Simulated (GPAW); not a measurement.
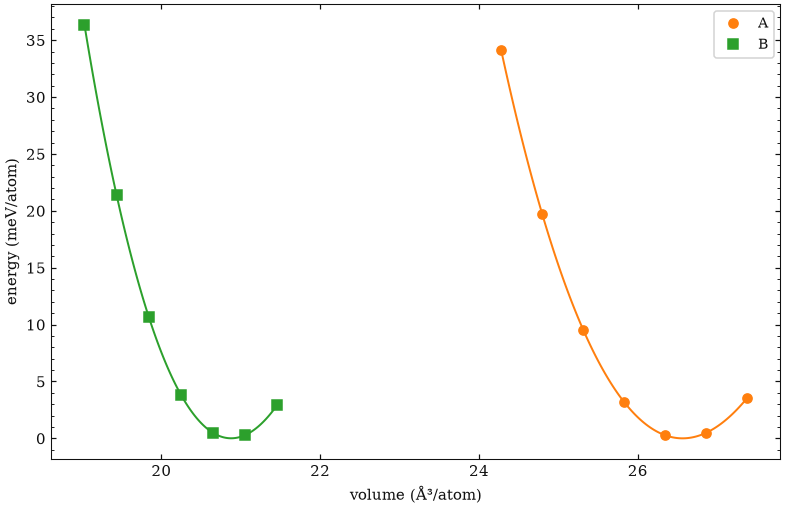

The figure compares two calculations of the energy against volume, each curve from its own zero. The first is for MgSe, space group Fm-3m (No. 225).

The cell holds 2 atoms.

How it was computed, with GPAW 26.7.0: PAW DFT in plane waves, on a grid or in atomic orbitals, no spin polarisation; energies at scaled volumes of the given cell, shape and fractions fixed, counted from the fit's minimum, third-order Birch-Murnaghan fit. Level: PBE.

```csv
setting,value
k mesh,8×8×8
occupations,Fermi–Dirac
smearing width,0.05 eV
potentials,GPAW PAW data sets (gpaw data 1.2.1)
wave cutoff,800 eV
program settings,basis pw
```

In the second, Mg is replaced by Ca on all its sites, which gives CaSe in the same structure. The second calculation uses wave cutoff 600 eV.

Which of A and B is the second calculation, and what did the change do?

A. The equilibrium volume rises from 20.88 to 26.56 Å³/atom (+27 %) and the bulk modulus falls from 60.9 to 47.9 GPa (−21 %).

V0 and the bulk modulus come from third-order Birch–Murnaghan fits.

Timing: of two timed runs behind this (PBE equation of state; inputs of 2 atoms), the shorter needed 1.9 min of wall time and the longer 3.3 min, on one thread of Arm Neoverse N1 or Arm Neoverse V1. The hosts were shared with other jobs.
